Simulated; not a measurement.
# A series of single points on TiNi

System: TiNi (4 atoms in the cell).
Method: Kohn-Sham DFT of a periodic cell, PBEsol, all-electron LAPW, scalar-relativistic, spin-polarised.

The 7 runs differ only in the geometry, by an even scaling of the cell at fixed fractional positions. The structure derives from a Materials Project entry.

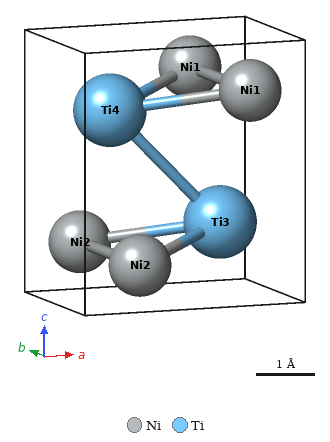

Figure 1. The structure of run 4 (ball-and-stick view of the cell of the calculation, seen slightly off an axis; atoms are numbered from 1 in the order of the input). An atom can appear more than once, as a periodic image.

### Input of run 4
```yaml
crystal:
  lattice:
    - [4.08604235, 0.0, 0.0]
    - [0.0, 2.85620424, 0.0]
    - [0.0, 0.0, 4.58675763]
  atoms:
    - { symbol: Ni, position: [0.75, 0.0, 0.82097441], spin: 1.0 }
    - { symbol: Ni, position: [0.25, 0.0, 0.17902559], spin: 1.0 }
    - { symbol: Ti, position: [0.75, 0.5, 0.27440806], spin: 1.0 }
    - { symbol: Ti, position: [0.25, 0.5, 0.72559194], spin: 1.0 }
kpoints:
  mp_grid: { grid: [7, 9, 6] }
scf:
  occupations: { method: fermi_dirac, width: 0.05 }
hamiltonian:
  xc: pbesol
  pseudopotentials: { kind: all_electron, lapw: { basis_error: 0.001 } }
magnetization:
  spin_polarized: true
output:
  forces: true
  stress: true
  eigenvalues: true
```

Command:
```bash
dft run input.yaml --threads 4 --pin off --max-ram 12288MiB --backend cpu --events-out ev --progress --plain --runs-dir out
```

Lattice vectors (Å) and fractional positions of run 4:
```
   4.086042    0.000000    0.000000
   0.000000    2.856204    0.000000
   0.000000    0.000000    4.586758
Ni  0.750000  0.000000  0.820974
Ni  0.250000  0.000000  0.179026
Ti  0.750000  0.500000  0.274408
Ti  0.250000  0.500000  0.725592
```

Run 6 differs from it as follows:
```diff
-    - [4.08604235, 0.0, 0.0]
-    - [0.0, 2.85620424, 0.0]
-    - [0.0, 0.0, 4.58675763]
+    - [4.1398122313, 0.0, 0.0]
+    - [0.0, 2.893790185, 0.0]
+    - [0.0, 0.0, 4.6471166259]
```

### Results, with one run withheld

| run | volume per atom (Å³) | free energy per atom, from the lowest run given (meV) | pressure (GPa) |
| --- | --- | --- | --- |
| 1 | 12.580 | 15.06 | 8.71 |
| 2 | 12.847 | 4.14 | 4.44 |
| 3 | 13.115 | 0.00 | 0.59 |
| 4 | 13.383 | 1.95 | −2.86 |
| 5 | 13.650 | 9.38 | −5.97 |
| 6 | 13.918 | ? | ? |
| 7 | 14.185 | 38.50 | −11.27 |

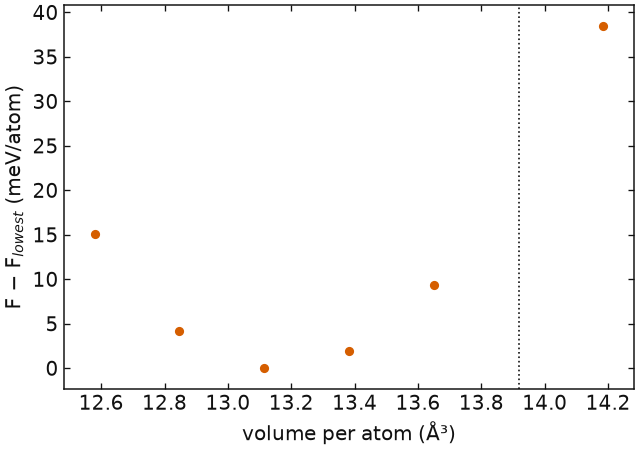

Figure 2. Free energy per atom of the runs given; the dotted line marks run 6.

What should run 6 give?

A cubic polynomial in V^(−2/3) (the Birch–Murnaghan form), fitted to the 6 runs given, misses them by at most 0.01 meV per atom. With x = V^(−2/3) − 0.17836 Å⁻², it reads F = 0.47577 − 1067.4 x + 5.0473e+05 x² + 3.9854e+05 x³ (meV per atom). At run 6 it gives 21.76 meV per atom, and the run itself gives 21.72. The slope of the fit gives a pressure −dF/dV of −8.77 GPa there, and the run prints −8.76 GPa. The fit has its minimum at 13.159 Å³ per atom, where V d²F/dV² gives 176 GPa. Cell shape and fractional positions are held, so this is the stiffness under even scaling; the relaxed bulk modulus wasn't computed.

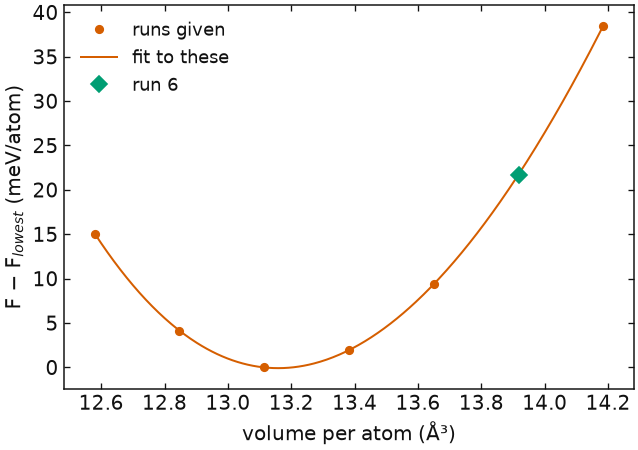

Figure 3. The fit and the withheld run.

### Output, shortened to warnings, some set-up lines, iterations and results (run 6)
```
WARN: the starting moments were not kept: the SCF closed with an absolute magnetisation of 6.0e-6 μB, where they sum to 4 μB in size (4 sites). That is at most 0.1 of that sum. Measured as dr2_m measures the in/out step, that magnetisation stands 2.9e-12 eV from none, at or under the dr2_threshold of 1.0e-7 eV: it is no larger than a step whose dr2_m would equal this threshold. The system may …
Basis set: ecut = 285.81485977033395 eV, 613 PW (Γ), exchange–correlation at level 2
Symmetry: 8 space group operations
k-points: 80 of 378
Initial density: superposition of atomic densities (chi_scale 0.1, normalization cell)
[...]
SCF iter   1: F=—  HF=-129113.238054 eV  |F-HF|=—  |Δ(HF+E_count)|=         —  Δρ=4.37e-2 (↑4.37e-2 ↓4.35e-2)  dr2=2.75e0  dr2_m=6.81e-1  M=0.517 μB ∫|m|=0.536 μB  β_m=0.30  …
SCF iter   2: F=—  HF=-129113.096152 eV  |F-HF|=—  |Δ(HF+E_count)|=   1.42e-1  Δρ=2.89e-2 (↑2.89e-2 ↓2.82e-2)  dr2=7.84e-1  dr2_m=3.40e-1  M=0.485 μB ∫|m|=0.507 μB  β_m=0.52  …
SCF iter   3: F=—  HF=-129113.356947 eV  |F-HF|=—  |Δ(HF+E_count)|=   2.61e-1  Δρ=2.07e-2 (↑1.84e-2 ↓2.07e-2)  dr2=1.48e0  dr2_m=4.34e-2  M=0.185 μB ∫|m|=0.206 μB  β_m=0.44  …
SCF iter   4: F=—  HF=-129112.936315 eV  |F-HF|=—  |Δ(HF+E_count)|=   4.21e-1  Δρ=4.65e-3 (↑4.65e-3 ↓3.51e-3)  dr2=2.94e-2  dr2_m=3.77e-3  M=0.109 μB ∫|m|=0.129 μB  β_m=0.42  …
SCF iter   5: F=—  HF=-129112.920637 eV  |F-HF|=—  |Δ(HF+E_count)|=         —  Δρ=2.25e-3 (↑2.25e-3 ↓1.64e-3)  dr2=2.18e-2  dr2_m=1.29e-4  M=0.039 μB ∫|m|=0.056 μB  β_m=0.71  …
SCF iter   6: F=—  HF=-129112.921830 eV  |F-HF|=—  |Δ(HF+E_count)|=   1.19e-3  Δρ=5.53e-4 (↑5.53e-4 ↓5.41e-4)  dr2=1.59e-3  dr2_m=1.63e-5  M=-0.002 μB ∫|m|=0.004 μB  β_m=0.71 …
SCF iter   7: F=—  HF=-129112.921610 eV  |F-HF|=—  |Δ(HF+E_count)|=   2.20e-4  Δρ=1.63e-4 (↑1.35e-4 ↓1.63e-4)  dr2=1.11e-4  dr2_m=3.92e-7  M=-0.002 μB ∫|m|=0.003 μB  β_m=0.79 …
SCF iter   8: F=—  HF=-129112.921608 eV  |F-HF|=—  |Δ(HF+E_count)|=   2.49e-6  Δρ=4.02e-5 (↑4.02e-5 ↓3.76e-5)  dr2=6.32e-6  dr2_m=3.30e-8  M=-0.001 μB ∫|m|=0.001 μB  β_m=0.82 …
SCF iter   9: F=—  HF=-129112.921608 eV  |F-HF|=—  |Δ(HF+E_count)|=   8.92e-8  Δρ=1.20e-5 (↑1.20e-5 ↓7.92e-6)  dr2=2.86e-7  dr2_m=6.30e-9  M=-0.000 μB ∫|m|=0.000 μB  β_m=0.89 …
SCF iter  10: F=—  HF=-129112.921608 eV  |F-HF|=—  |Δ(HF+E_count)|=   3.56e-8  Δρ=2.12e-6 (↑2.02e-6 ↓2.12e-6)  dr2=9.19e-9  dr2_m=3.44e-10  M=-0.000 μB ∫|m|=0.000 μB  …
SCF iter  11: F=—  HF=-129112.921608 eV  |F-HF|=—  |Δ(HF+E_count)|=   4.28e-9  Δρ=1.29e-6 (↑1.04e-6 ↓1.29e-6)  dr2=4.59e-9  dr2_m=5.75e-11  M=-0.000 μB ∫|m|=0.000 μB  …
SCF iter  12: F=—  HF=-129112.921608 eV  |F-HF|=—  |Δ(HF+E_count)|=  7.28e-10  Δρ=5.97e-7 (↑5.97e-7 ↓5.69e-7)  dr2=1.59e-9  dr2_m=9.17e-12  M=-0.000 μB ∫|m|=0.000 μB  …
SCF iter  13: F=-129112.921608 eV  HF=-129112.921608 eV  |F-HF|=6.75e-9  |Δ(HF+E_count)|=  8.73e-11  Δρ=6.47e-7 (↑6.14e-7 ↓6.47e-7)  dr2=1.55e-9  dr2_m=1.69e-12  M=-0.000 μB …
SCF 1 converged in 13 iterations: F = -129112.921608 eV  dr2 = 1.55e-9
WARN: the starting moments were not kept: the SCF closed with an absolute magnetisation of 6.0e-6 μB, where they sum to 4 μB in size (4 sites). That is at most 0.1 of that sum. Measured as dr2_m measures the in/out step, that magnetisation stands 2.9e-12 eV from none, at or under the dr2_threshold …
SCF converged after 13 iterations
Magnetization: -0.0000 μB (30.0000 up, 30.0000 down)
Absolute magnetization: 0.0000 μB (∫|ρ↑−ρ↓|)
Spin contamination: 0.0000 ħ² per cell (⟨S²⟩ above its minimum at these occupations)
Per-site moments (μB) at R_I (Å): [(5.456073512988269e-7, 1.2884165560213316), (5.456073512988269e-7, 1.2884165560213316), (-1.8136808428437234e-6, 1.2676789999769684), (-1.8136808428437234e-6, 1.2676789999769684)]
Free energy (F): -129112.921608 eV
Harris-Foulkes:  -129112.921608 eV  (|F-HF|=6.75e-9)
Internal energy: -129112.887028 eV  (E = F + TS)
E sigma→0 (E₀):  -129112.904318 eV
Entropy (-TS):   -0.034579 eV (-8.645 meV/atom)
Fermi energy:    15.692914 eV
--- Per-component energies (eV) ---
  E_band       = -926.286940
  E_kinetic    = 130861.130670
  E_xc         = -5632.468823
  E_electrostatic = -254341.548875  (all electrons and nuclei)
  E_smearing   = -0.034579  (= −TS)
  E_closure    = 0.000000  (closes the sum)
[...]
```

Warnings of the run: starting moments were lost or changed.

Cost: 7 timed runs behind this (PBEsol single point; inputs of 4 atoms) took 37 to 47 s of wall time each (median 40 s), on 4 threads of Arm Neoverse V1. The hosts were shared, so the times are rough. The program was a development build.
